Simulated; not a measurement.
System: C on a slab of content NbAs₂.

Starting cell:
```xyz
12
Lattice="3.4107 0.0000 0.0000 -1.7054 4.7174 0.0000 0.0000 0.0000 28.8195" Properties=species:S:1:pos:R:3 pbc="T T T"
As    1.7679    0.3704    8.5000
As    0.0625    2.6384    8.8908
Nb    1.7679    1.8002   10.7805
As    1.7678    4.4872   11.3906
As    0.0625    2.3847   12.8546
Nb    1.7679    0.3543   13.4650
As    1.7668    4.2067   15.3279
As    1.7680    1.7215   15.7752
Nb    0.0644    0.9815   17.7165
As    0.0632    3.5841   17.8177
As    1.7697    0.5170   20.0532
Nb    1.7675    3.1016   19.6817
```

One of the inputs:
```
crystal:
  lattice:
    - [3.4107075953, 0.0, 0.0]
    - [-1.7053537977, 4.7174039821, 0.0]
    - [0.0, 0.0, 30.8195154932]
  atoms:
    - { symbol: As, position: [0.557593856, 0.0785210454, 0.275799274] }
    - { symbol: As, position: [0.2979790104, 0.5592913541, 0.2884825886] }
    - { symbol: Nb, position: [0.7091408108, 0.381614955, 0.3497924459] }
    - { symbol: As, position: [0.99393123, 0.9511957934, 0.3695949503] }
    - { symbol: As, position: [0.2710947363, 0.5055228059, 0.4170955936] }
    - { symbol: Nb, position: [0.5558851555, 0.0751036443, 0.436898098] }
    - { symbol: As, position: [0.9638899608, 0.8917430304, 0.4973471227] }
    - { symbol: As, position: [0.7008496373, 0.3649339478, 0.5118552031] }
    - { symbol: Nb, position: [0.1229001435, 0.2080503039, 0.5748494797] }
    - { symbol: As, position: [0.3984266642, 0.759765761, 0.5781289221] }
    - { symbol: As, position: [0.573667692, 0.1095975386, 0.6506692934] }
    - { symbol: Nb, position: [0.8469635678, 0.6574834948, 0.6386141948] }
    - { symbol: C, position: [0.573667692, 0.1095975386, 0.7142653613] }
basis:
  ecutwfc: 420
kpoints:
  mp_grid: { grid: [9, 6, 1] }
hamiltonian:
  xc: pbe
scf:
  occupations: { method: gaussian, width: 0.1 }
output:
  forces: true
  eigenvalues: true
  write_density: true
  write_potential: true
  elf: true
  volumetric_format: npy
relax:
  adjacent_minimum: "off"
  f_tol: 0.03
  max_steps: 70
  constraints: [{ sites: [0, 1, 2, 3, 4, 5] }]
efield:
  axis: 3
  dipole_correction: true
  ramp_width: 0.04
```

Launched with:
```bash
dft run input.yaml --threads 4 --pin off --max-ram 10240MiB --backend cpu --events-out ev --progress --plain --runs-dir out
```

Method: adsorption at several starting sites on a slab cut from the named crystal, one adsorbate a surface cell, the lower planes held, the adsorption energy counts from the clean slab and the free, spin-polarised adsorbate, negative where bound, plane waves with PAW datasets, Γ-centred k mesh. Level: PBE, no spin polarisation.

crystal formula NbAs2; crystal space group number 12; Miller index h 0; Miller index k 0; Miller index l 1; top plane Nb; bottom plane As; planes 12; surface cell (1, 1); slab thickness as cut 11.82 Å; vacuum 17 Å; surface area 16.09 Å²; wave cutoff 420 eV; k mesh 9×6×1; occupations Gaussian; smearing width 0.1 eV; boundary dipole corrected; adsorbate C.

Sites are named by a rule of distances and placed in fractions of the cell vectors a and b; the slab's top layers relax too; key: 1 = top site at (0.57, 0.11); 2 = hollow site at (1.00, 0.96).

Describe the result: the adsorption energy of each starting site.

The adsorbate slid sideways from no. 1 (by 1.5 Å). Among these starts the lowest is no. 1, at −6.177 eV; no. 2 is 0.956 eV higher. The height over highest slab atom, in Å, is 0.876 for no. 1 and 0.588 for no. 2. The lateral move, in Å, is 1.52 for no. 1 and 0.20 for no. 2. The dipole change, in e Å, is −0.163 for no. 1 and −0.117 for no. 2.

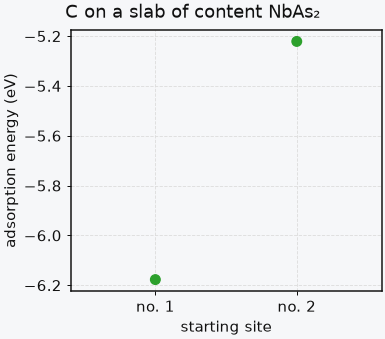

Limits of the calculation: k mesh lowers the symmetry; xc potential rough in thin density.

Time and hardware: 3 timed runs behind this (PBE relaxation; inputs of 12 to 13 atoms) took 3.6 to 15 min of wall time each, on 4 threads of Arm Neoverse V1 or Intel Xeon 6975P-C (Granite Rapids). The hosts were shared, so the times are rough. The program was a development build.
